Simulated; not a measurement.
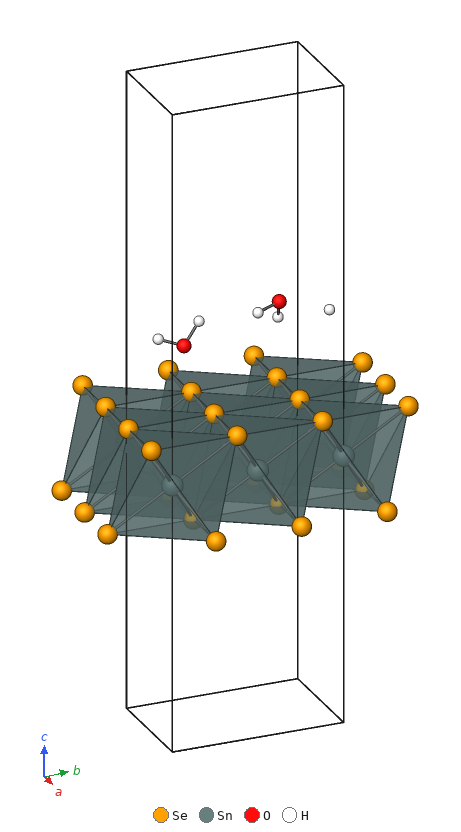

Shown here is a polyhedral view of the crystal, taken slightly off an axis. The wireframe shows the simulation cell. Some atoms of the next cells are drawn as well. Cell: a = 7.678 Å, b = 7.678 Å, c = 21.794 Å, α = 90.00°, β = 90.00°, γ = 120.00°.

- Formula: Sn2H2Se4O.
- Atoms per cell: 18 (4 Sn, 4 H, 8 Se, 2 O).
- The polyhedra are SnSe6 octahedra; they share edges.
- The Se atoms are each bonded to three Sn in a trigonal pyramidal arrangement at about 2.7 Å. Each Sn atom is coordinated by six Se in an octahedral arrangement at about 2.7 Å. O is coordinated by two H in a bent arrangement at about 1.0 Å. The H atoms are each bonded to one O at about 1.0 Å.

It goes back to a structure as deposited in the Crystallography Open Database, from which, or from its relaxed cell, a slab was cut and an adsorbate added. Earlier steps of the study may have refined or changed the cell and positions. The program was used for an electronic-structure calculation on it.

The PBE+D3(BJ) single point behind this (18 atoms in its input) took 24 s of wall time on 4 threads of Arm Neoverse V2, with a peak memory of 2.8 GiB. The host was shared with other jobs. The program was a development build.
